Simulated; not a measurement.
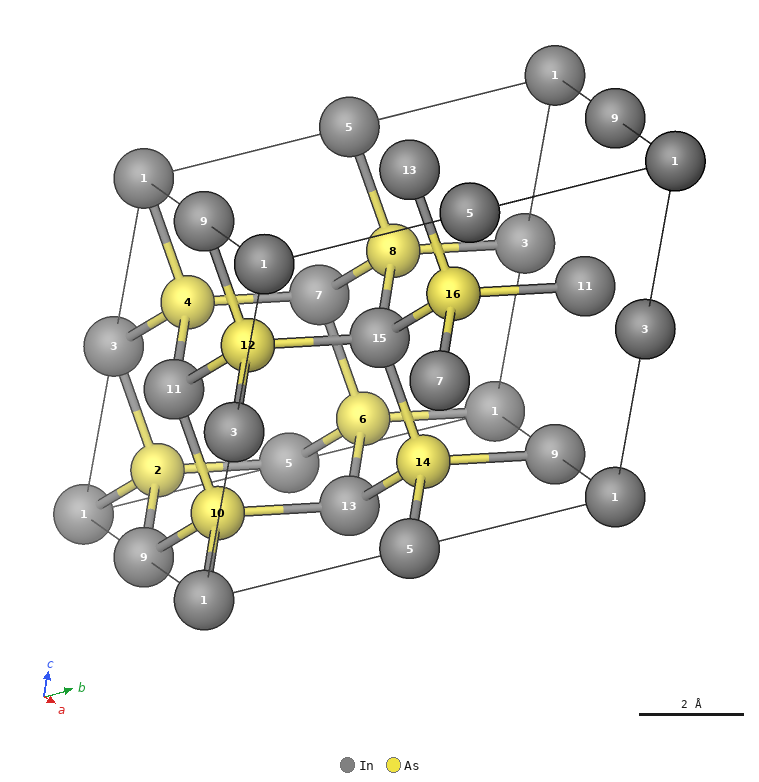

Figure 1. The structure as given in the input (ball-and-stick view of the cell of the calculation, seen slightly off an axis; atoms are numbered from 1 in the order of the input). An atom can appear more than once, as a periodic image. Near neighbours in the periodic cell (some may lie outside the picture): In has 4 As at 2.65 Å; As has 4 In at 2.65 Å.

**Run report: InAs, molecular dynamics (part 1 of 3)**

- system: InAs (F-43m, 16 atoms in the cell)
- method: DFT, r2SCAN, plane waves, PAW

The structure derives from an entry of the Crystallography Open Database. The run did not end well. The geometry comes from this level: r2SCAN. It belongs to a series of runs on one base structure; here: npt_langevin at 100 K. Figures and captions count atoms from 1; the log counts them from 0 in places.

**The input**
```yaml
crystal:
  lattice:
    - [0.0, 6.1091831863, 6.1091831863]
    - [6.1091831863, 0.0, 6.1091831863]
    - [6.1091831863, 6.1091831863, 0.0]
  atoms:
    - { symbol: In, position: [0.0, 0.0, 0.0] }
    - { symbol: As, position: [0.125, 0.125, 0.125] }
    - { symbol: In, position: [0.0, 0.0, 0.5] }
    - { symbol: As, position: [0.125, 0.125, 0.625] }
    - { symbol: In, position: [0.0, 0.5, 0.0] }
    - { symbol: As, position: [0.125, 0.625, 0.125] }
    - { symbol: In, position: [0.0, 0.5, 0.5] }
    - { symbol: As, position: [0.125, 0.625, 0.625] }
    - { symbol: In, position: [0.5, 0.0, 0.0] }
    - { symbol: As, position: [0.625, 0.125, 0.125] }
    - { symbol: In, position: [0.5, 0.0, 0.5] }
    - { symbol: As, position: [0.625, 0.125, 0.625] }
    - { symbol: In, position: [0.5, 0.5, 0.0] }
    - { symbol: As, position: [0.625, 0.625, 0.125] }
    - { symbol: In, position: [0.5, 0.5, 0.5] }
    - { symbol: As, position: [0.625, 0.625, 0.625] }
kpoints:
  mp_grid: { grid: [2, 2, 2] }
hamiltonian:
  xc: r2scan
scf:
  occupations: { method: fermi_dirac, width: 0.02 }
md:
  ensemble: npt_langevin
  temperature: 100
  timestep: 3.0
  n_steps: 30
  initial_velocities: maxwell_boltzmann
  seed: 4474
```

Machine: 4 threads of Arm Neoverse V1, 112 GiB of memory available, shared host.

Command:
```bash
dft run input.yaml --threads 4 --pin off --max-ram 3686MiB --backend cpu --events-out ev --progress --plain --runs-dir out
```

**The program's output**
```
Warning: md: disabling space-group detection — thermal motion breaks the input geometry's symmetry, so no spatial operation reduces the k-mesh or symmetrises the density; time reversal is kept, so that k and −k are solved as one point where they differ and the mesh holds both, and exact exchange and, on two spinor components, a DFT+U term hold to it where the run has them: on two components no moment then forms, and a state that bears one, which a typed moment (crystal.atoms[].spin; refused beside efield: under a hybrid functional) reaches, can lie lower, under hf by electronvolts; crystal.symmetry.detect: false (a key that needs symmetry detection or time reversal refuses this as the deck is read) with time_reversal: false beside it drops time reversal too
Engine: dft, aarch64-unknown-linux-gnu
Pseudopotentials: kind: paw
Pseudopotential: In, paw, valence charge 13, recommended cutoff 500 eV (meta_gga), In.paw
Pseudopotential: As, paw, valence charge 15, recommended cutoff 500 eV (meta_gga), As.paw
Functional definition: r2SCAN
  parameter k0 = 0.174
  parameter k1 = 0.065
  parameter a1 = 4.9479
  exchange = r2scan_x(k0 = k0, k1 = k1, a1 = a1)
  correlation = r2scan_c
Crystal: 16 atoms, lattice volume = 456.015 Å³
Basis set: ecut = 500 eV (smoothed over ±3.0 %; plane waves to 520.2 eV, density to 2080.8 eV), 12339 PW (Γ), exchange–correlation on 288×288×288 points (64 copies of the dense FFT grid, shifted against one another)
Bands: 135, of which v1, the nominal top of the filled ones, is band 112 counted from 1 (111 counted from 0)
Symmetry: 1 space group operations
k-points: 8
Non-local potential: In, projectors of the file, l = 0: 2, l = 1: 2, l = 2: 2, l = 3: 2
Non-local potential: As, projectors of the file, l = 0: 2, l = 1: 2, l = 2: 3, l = 3: 1
PAW form: soft (Blöchl's): semilocal exchange-correlation on the pseudo side does not see the compensation charge
PAW frozen core: In, regenerated for the run's functional (the file was generated under x = pbe(κ = 0.804, μ = 0.2195149727645171), c = pbe(β = 0.06672455060314922))
PAW frozen core: As, regenerated for the run's functional (the file was generated under x = pbe(κ = 0.804, μ = 0.2195149727645171), c = pbe(β = 0.06672455060314922))
PAW one-centre angular grid: In, 590 points (default); XC on 289 of its mesh's 2783 points in the sphere
PAW one-centre angular grid: As, 590 points (default); XC on 160 Gauss nodes
Initial density: superposition of atomic densities (neutral atoms: chi_scale 0, normalization atom), corrected by the library's trained network
Initial wavefunctions: pseudopotential atomic-orbital guess
Functional: x = r2scan, c = r2scan; τ floored in thin density (d = 2e-4 eV/Å³)
SCF iter   1: F=—  HF=-83816.358672 eV  |F-HF|=—  |Δ(HF+E_count)|=         —  Δρ=6.36e-3  dr2=1.11e-1  dr2_τ=6.48e-2  ethr=1.77e-3  ⟨swp⟩=6.2  Hψ=4296  notcnv=0  defer=14
preconditioner: auto → LDOS  [metal: Δε(μ)=0.038 eV  Ē_g=14.576 eV  σ=0.020 eV  W_gap=0.40  n_scr=112 (ndim 8)  ℏωp=20.9 eV  f_vac=0.113  D(μ)=7.91/eV (n_scr^D=50)  β→1.0]
SCF iter   2: F=—  HF=-83816.462060 eV  |F-HF|=—  |Δ(HF+E_count)|=   1.03e-1  Δρ=3.43e-3  dr2=4.76e-2  dr2_τ=5.27e-4  ethr=4.97e-5  ⟨swp⟩=3.0  Hψ=2265  notcnv=0  defer=123
SCF iter   3: F=—  HF=-83816.423261 eV  |F-HF|=—  |Δ(HF+E_count)|=   3.88e-2  Δρ=7.47e-4  dr2=1.83e-3  dr2_τ=2.11e-5  ethr=2.12e-5  ⟨swp⟩=2.9  Hψ=1962  notcnv=0  defer=83
automatic band count: iteration 3 solves 130 bands in place of 135: the levels show a gap, and the empty bands left out lie too high to hold charge; the band table lists the bands solved (type scf.n_extra_bands for more)
SCF iter   4: F=—  HF=-83816.423193 eV  |F-HF|=—  |Δ(HF+E_count)|=   6.77e-5  Δρ=1.13e-4  dr2=5.27e-5  dr2_τ=8.02e-7  ethr=8.17e-7  ⟨swp⟩=2.0  Hψ=1854  notcnv=0  defer=83
SCF iter   5: F=—  HF=-83816.423152 eV  |F-HF|=—  |Δ(HF+E_count)|=   4.11e-5  Δρ=1.77e-5  dr2=7.18e-7  dr2_τ=3.46e-8  ethr=2.35e-8  ⟨swp⟩=2.0  Hψ=1534  notcnv=0  defer=83
SCF iter   6: F=—  HF=-83816.423319 eV  |F-HF|=—  |Δ(HF+E_count)|=   1.66e-4  Δρ=4.53e-6  dr2=7.19e-8  dr2_τ=2.09e-9  ethr=3.21e-10  ⟨swp⟩=2.0  Hψ=1854  notcnv=0  defer=83
SCF iter   7: F=-83816.423319 eV  HF=-83816.423319 eV  |F-HF|=2.63e-9  |Δ(HF+E_count)|=   6.49e-8  Δρ=7.24e-7  dr2=1.64e-9  dr2_τ=1.02e-10  ethr=7.14e-12  ⟨swp⟩=4.4  Hψ=3615  notcnv=0
SCF 1 converged in 7 iterations: F = -83816.423319 eV  dr2 = 1.64e-9
  greatest PAW one-centre occupation: 0.999 electrons in one spin orbital (limit 2), on the As atom at site 1 (counted from 0), in its partial waves of l = 2
md step     0: t =     0.00 fs  T =    93.8 K  F+E_penalty+E_count = -83816.42331875 eV  E_kin = 0.193890 eV  conserved = -83816.28218860 eV  P_inst = 0.2648 GPa  V = 456.0153 Å³  selection 1  (7 SCF iters)
Crystal: 16 atoms, lattice volume = 456.090 Å³
Initial density: handed on by an earlier stage of this run
Initial wavefunctions: those handed on with the density
iter 1 solved again at ethr=2.44e-7 eV; its pass at ethr=3.10e-3 eV (dr2=5.47e-4 eV) is discarded
SCF iter   1: F=—  HF=-83816.418478 eV  |F-HF|=—  |Δ(HF+E_count)|=         —  Δρ=3.97e-4  dr2=5.93e-4  dr2_τ=3.37e-3  ethr=2.44e-7  ⟨swp⟩=4.0  Hψ=4990  notcnv=0  defer=1
automatic band count: iteration 1 solves 130 bands in place of 135: the levels show a gap, and the empty bands left out lie too high to hold charge; the band table lists the bands solved (type scf.n_extra_bands for more)
preconditioner: auto → LDOS  [insulator: Δε(μ)=0.065 eV  Ē_g=14.058 eV  σ=0.020 eV  W_gap=0.64  n_scr=112 (ndim 8)  ℏωp=20.9 eV  f_vac=0.112  D(μ)=5.33/eV (n_scr^D=26)  ε∞_Penn≈3.2  β→1.0]
SCF iter   2: F=—  HF=-83816.421759 eV  |F-HF|=—  |Δ(HF+E_count)|=   3.28e-3  Δρ=3.47e-4  dr2=8.14e-4  dr2_τ=4.52e-5  ethr=2.44e-7  ⟨swp⟩=3.0  Hψ=1878  notcnv=0  defer=10
SCF iter   3: F=—  HF=-83816.421479 eV  |F-HF|=—  |Δ(HF+E_count)|=   2.80e-4  Δρ=8.02e-5  dr2=3.27e-5  dr2_τ=2.60e-7  ethr=2.44e-7  ⟨swp⟩=2.0  Hψ=1604  notcnv=0  defer=10
SCF iter   4: F=—  HF=-83816.421470 eV  |F-HF|=—  |Δ(HF+E_count)|=   9.39e-6  Δρ=2.34e-5  dr2=4.87e-6  dr2_τ=1.08e-7  ethr=1.46e-8  ⟨swp⟩=2.0  Hψ=1604  notcnv=0  defer=10
SCF iter   5: F=—  HF=-83816.421605 eV  |F-HF|=—  |Δ(HF+E_count)|=   1.36e-4  Δρ=8.01e-6  dr2=7.36e-7  dr2_τ=2.11e-8  ethr=2.17e-9  ⟨swp⟩=2.0  Hψ=1828  notcnv=0  defer=10
SCF iter   6: F=—  HF=-83816.421605 eV  |F-HF|=—  |Δ(HF+E_count)|=   1.60e-7  Δρ=2.13e-6  dr2=3.08e-8  dr2_τ=9.99e-10  ethr=3.28e-10  ⟨swp⟩=2.0  Hψ=1604  notcnv=0  defer=10
SCF iter   7: F=-83816.421605 eV  HF=-83816.421605 eV  |F-HF|=9.02e-10  |Δ(HF+E_count)|=  6.11e-10  Δρ=5.17e-7  dr2=2.26e-9  dr2_τ=1.17e-10  ethr=7.14e-12  ⟨swp⟩=4.0  Hψ=3186  notcnv=0
SCF 2 converged in 7 iterations: F = -83816.421605 eV  dr2 = 2.26e-9
  greatest PAW one-centre occupation: 0.999 electrons in one spin orbital (limit 2), on the As atom at site 15 (counted from 0), in its partial waves of l = 2
md step     1: t =     3.00 fs  T =    96.7 K  F+E_penalty+E_count = -83816.42160533 eV  E_kin = 0.200007 eV  conserved = -83816.28218982 eV  P_inst = 0.2607 GPa  V = 456.0903 Å³  selection 1  (7 SCF iters)
[... from here on the SCF iterations and repeated set-up lines of each step are left out, up to the last step ...]
SCF 3 converged in 7 iterations: F = -83816.416703 eV  dr2 = 2.63e-9
md step     2: t =     6.00 fs  T =    86.4 K  F+E_penalty+E_count = -83816.41670254 eV  E_kin = 0.178766 eV  conserved = -83816.28212908 eV  P_inst = 0.2416 GPa  V = 456.2858 Å³  selection 1  (7 SCF iters)
SCF 4 converged in 7 iterations: F = -83816.409516 eV  dr2 = 2.60e-9
md step     3: t =     9.00 fs  T =    74.0 K  F+E_penalty+E_count = -83816.40951557 eV  E_kin = 0.153086 eV  conserved = -83816.28203556 eV  P_inst = 0.2209 GPa  V = 456.5115 Å³  selection 1  (7 SCF iters)
SCF 5 converged in 7 iterations: F = -83816.400717 eV  dr2 = 3.17e-9
md step     4: t =    12.00 fs  T =    78.9 K  F+E_penalty+E_count = -83816.40071746 eV  E_kin = 0.163172 eV  conserved = -83816.28203190 eV  P_inst = 0.2088 GPa  V = 456.7515 Å³  selection 1  (7 SCF iters)
SCF 6 converged in 6 iterations: F = -83816.390672 eV  dr2 = 1.15e-9
md step     5: t =    15.00 fs  T =    78.5 K  F+E_penalty+E_count = -83816.39067242 eV  E_kin = 0.162339 eV  conserved = -83816.28201645 eV  P_inst = 0.1938 GPa  V = 457.0029 Å³  selection 1  (6 SCF iters)
SCF 7 converged in 6 iterations: F = -83816.379316 eV  dr2 = 6.14e-10
md step     6: t =    18.00 fs  T =    80.9 K  F+E_penalty+E_count = -83816.37931599 eV  E_kin = 0.167216 eV  conserved = -83816.28203102 eV  P_inst = 0.1855 GPa  V = 457.2091 Å³  selection 1  (6 SCF iters)
SCF 8 converged in 6 iterations: F = -83816.366398 eV  dr2 = 8.79e-10
md step     7: t =    21.00 fs  T =    79.3 K  F+E_penalty+E_count = -83816.36639757 eV  E_kin = 0.163998 eV  conserved = -83816.28200641 eV  P_inst = 0.1783 GPa  V = 457.4039 Å³  selection 1  (6 SCF iters)
SCF 9 converged in 6 iterations: F = -83816.353296 eV  dr2 = 1.62e-9
md step     8: t =    24.00 fs  T =    64.0 K  F+E_penalty+E_count = -83816.35329594 eV  E_kin = 0.132309 eV  conserved = -83816.28195653 eV  P_inst = 0.1612 GPa  V = 457.6485 Å³  selection 1  (6 SCF iters)
SCF 10 converged in 6 iterations: F = -83816.341562 eV  dr2 = 1.39e-9
md step     9: t =    27.00 fs  T =    57.0 K  F+E_penalty+E_count = -83816.34156222 eV  E_kin = 0.117926 eV  conserved = -83816.28191568 eV  P_inst = 0.1412 GPa  V = 457.9534 Å³  selection 1  (6 SCF iters)
SCF 11 converged in 7 iterations: F = -83816.330823 eV  dr2 = 7.96e-9
md step    10: t =    30.00 fs  T =    60.8 K  F+E_penalty+E_count = -83816.33082318 eV  E_kin = 0.125695 eV  conserved = -83816.28193462 eV  P_inst = 0.1288 GPa  V = 458.2069 Å³  selection 1  (7 SCF iters)
SCF 12 converged in 5 iterations: F = -83816.321558 eV  dr2 = 8.67e-9
md step    11: t =    33.00 fs  T =    51.2 K  F+E_penalty+E_count = -83816.32155825 eV  E_kin = 0.105932 eV  conserved = -83816.28187437 eV  P_inst = 0.1140 GPa  V = 458.3985 Å³  selection 1  (5 SCF iters)
SCF 13 converged in 6 iterations: F = -83816.314148 eV  dr2 = 1.37e-9
md step    12: t =    36.00 fs  T =    54.9 K  F+E_penalty+E_count = -83816.31414774 eV  E_kin = 0.113574 eV  conserved = -83816.28189639 eV  P_inst = 0.1091 GPa  V = 458.5398 Å³  selection 1  (6 SCF iters)
SCF 14 converged in 6 iterations: F = -83816.307482 eV  dr2 = 2.81e-9
md step    13: t =    39.00 fs  T =    58.7 K  F+E_penalty+E_count = -83816.30748241 eV  E_kin = 0.121437 eV  conserved = -83816.28193993 eV  P_inst = 0.1168 GPa  V = 458.5474 Å³  selection 1  (6 SCF iters)
SCF 15 converged in 5 iterations: F = -83816.301968 eV  dr2 = 1.20e-8
md step    14: t =    42.00 fs  T =    62.8 K  F+E_penalty+E_count = -83816.30196752 eV  E_kin = 0.129834 eV  conserved = -83816.28195095 eV  P_inst = 0.1317 GPa  V = 458.4783 Å³  selection 1  (5 SCF iters)
SCF 16 converged in 6 iterations: F = -83816.297948 eV  dr2 = 2.61e-9
md step    15: t =    45.00 fs  T =    60.6 K  F+E_penalty+E_count = -83816.29794784 eV  E_kin = 0.125394 eV  conserved = -83816.28195948 eV  P_inst = 0.1447 GPa  V = 458.3952 Å³  selection 1  (6 SCF iters)
SCF 17 converged in 5 iterations: F = -83816.294928 eV  dr2 = 1.34e-8
md step    16: t =    48.00 fs  T =    57.4 K  F+E_penalty+E_count = -83816.29492796 eV  E_kin = 0.118748 eV  conserved = -83816.28195240 eV  P_inst = 0.1610 GPa  V = 458.2690 Å³  selection 1  (5 SCF iters)
SCF 18 converged in 6 iterations: F = -83816.292927 eV  dr2 = 2.09e-9
md step    17: t =    51.00 fs  T =    67.0 K  F+E_penalty+E_count = -83816.29292674 eV  E_kin = 0.138575 eV  conserved = -83816.28199546 eV  P_inst = 0.1828 GPa  V = 458.1388 Å³  selection 1  (6 SCF iters)
Crystal: 16 atoms, lattice volume = 458.052 Å³
SCF iter   1: F=—  HF=-83816.291933 eV  |F-HF|=—  |Δ(HF+E_count)|=         —  Δρ=7.43e-5  dr2=2.52e-5  dr2_τ=1.11e-4  ethr=7.86e-8  ⟨swp⟩=5.1  Hψ=3554  notcnv=0  defer=83
automatic band count: iteration 1 solves 130 bands in place of 135: the levels show a gap, and the empty bands left out lie too high to hold charge; the band table lists the bands solved (type scf.n_extra_bands for more)
preconditioner: auto → LDOS  [insulator: Δε(μ)=1.137 eV  Ē_g=14.045 eV  σ=0.020 eV  W_gap=0.53  n_scr=112 (ndim 8)  ℏωp=20.8 eV  f_vac=0.112  D(μ)=7.89/eV (n_scr^D=50)  ε∞_Penn≈3.2  β→1.0]
SCF iter   2: F=—  HF=-83816.292046 eV  |F-HF|=—  |Δ(HF+E_count)|=   1.13e-4  Δρ=7.00e-5  dr2=3.77e-5  dr2_τ=1.83e-6  ethr=1.12e-8  ⟨swp⟩=2.9  Hψ=1810  notcnv=0  defer=83
SCF iter   3: F=—  HF=-83816.292044 eV  |F-HF|=—  |Δ(HF+E_count)|=   2.53e-6  Δρ=1.49e-5  dr2=1.09e-6  dr2_τ=8.63e-9  ethr=1.12e-8  ⟨swp⟩=2.0  Hψ=1534  notcnv=0  defer=83
SCF iter   4: F=—  HF=-83816.292195 eV  |F-HF|=—  |Δ(HF+E_count)|=   1.52e-4  Δρ=5.08e-6  dr2=1.77e-7  dr2_τ=5.10e-9  ethr=4.86e-10  ⟨swp⟩=2.0  Hψ=1527  notcnv=0  defer=83
SCF iter   5: F=—  HF=-83816.292195 eV  |F-HF|=—  |Δ(HF+E_count)|=   4.12e-8  Δρ=1.73e-6  dr2=2.74e-8  dr2_τ=7.54e-10  ethr=7.90e-11  ⟨swp⟩=2.0  Hψ=1750  notcnv=0  defer=83
SCF iter   6: F=-83816.292195 eV  HF=-83816.292195 eV  |F-HF|=4.51e-10  |Δ(HF+E_count)|=   4.22e-9  Δρ=4.98e-7  dr2=1.56e-9  dr2_τ=5.00e-11  ethr=7.14e-12  ⟨swp⟩=4.0  Hψ=3054  notcnv=0
SCF 19 converged in 6 iterations: F = -83816.292195 eV  dr2 = 1.56e-9
md step    18: t =    54.00 fs  T =    68.4 K  F+E_penalty+E_count = -83816.29219517 eV  E_kin = 0.141535 eV  conserved = -83816.28203452 eV  P_inst = 0.1962 GPa  V = 458.0520 Å³  selection 1  (6 SCF iters)
Crystal: 16 atoms, lattice volume = 457.957 Å³
SCF iter   1: F=—  HF=-83816.290862 eV  |F-HF|=—  |Δ(HF+E_count)|=         —  Δρ=4.59e-5  dr2=8.26e-6  dr2_τ=4.44e-5  ethr=1.12e-7  ⟨swp⟩=5.1  Hψ=3557  notcnv=0  defer=83
automatic band count: iteration 1 solves 130 bands in place of 135: the levels show a gap, and the empty bands left out lie too high to hold charge; the band table lists the bands solved (type scf.n_extra_bands for more)
preconditioner: auto → LDOS  [insulator: Δε(μ)=1.136 eV  Ē_g=14.045 eV  σ=0.020 eV  W_gap=0.54  n_scr=112 (ndim 8)  ℏωp=20.8 eV  f_vac=0.112  D(μ)=7.81/eV (n_scr^D=50)  ε∞_Penn≈3.2  β→1.0]
SCF iter   2: F=—  HF=-83816.291051 eV  |F-HF|=—  |Δ(HF+E_count)|=   1.89e-4  Δρ=3.95e-5  dr2=1.10e-5  dr2_τ=5.61e-7  ethr=3.69e-9  ⟨swp⟩=3.0  Hψ=1828  notcnv=0  defer=83
SCF iter   3: F=—  HF=-83816.291047 eV  |F-HF|=—  |Δ(HF+E_count)|=   3.70e-6  Δρ=7.02e-6  dr2=2.21e-7  dr2_τ=6.67e-9  ethr=3.69e-9  ⟨swp⟩=2.0  Hψ=1534  notcnv=0  defer=83
```

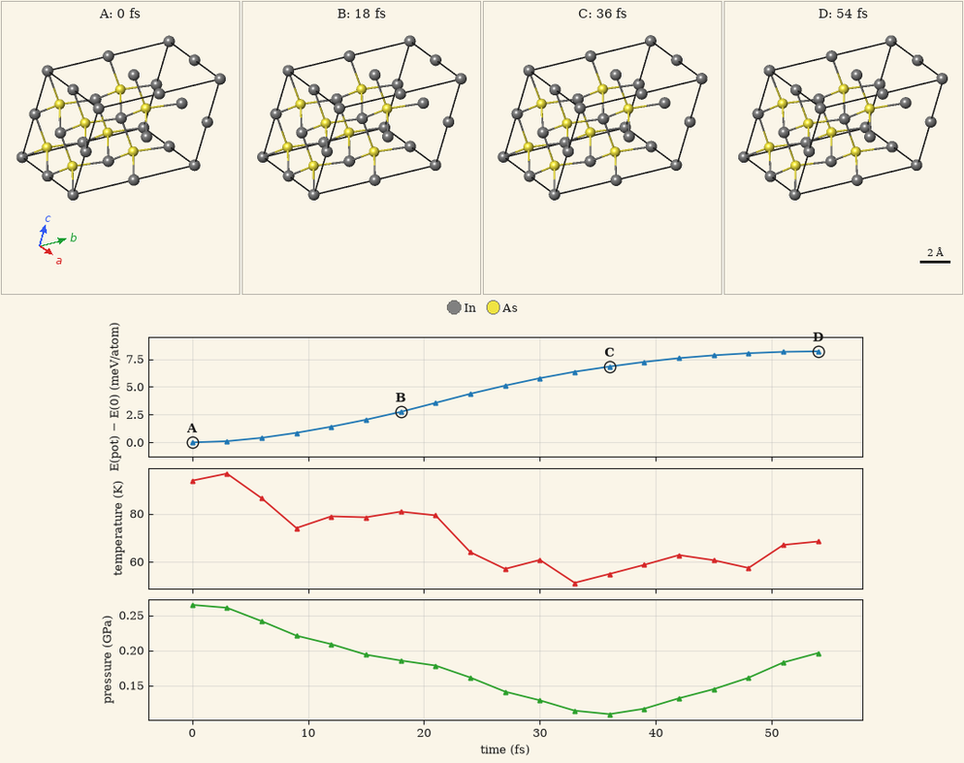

Figure 2. Frames of the molecular dynamics (ball-and-stick, reduced simulation cell, seen slightly off an axis) above the curves, on which the letters mark them. The trajectory kept here has 19 frames over 54 fs. The temperature starts at 94 K, ranges from 51 to 97 K and averages 60 K over the second half. The potential energy ends 8.2 meV/atom above its first value. The conserved quantity stays within 0.02 meV/atom. With the common drift removed, the root-mean-square displacement is 0.05 Å, and In1 has moved furthest (0.09 Å).

Time and hardware: the r2SCAN dynamics run behind this (16 atoms in its input) was stopped at its time limit after 7.6 min of wall time on 4 threads of Arm Neoverse V1. The machine was shared, and the program was a development build.
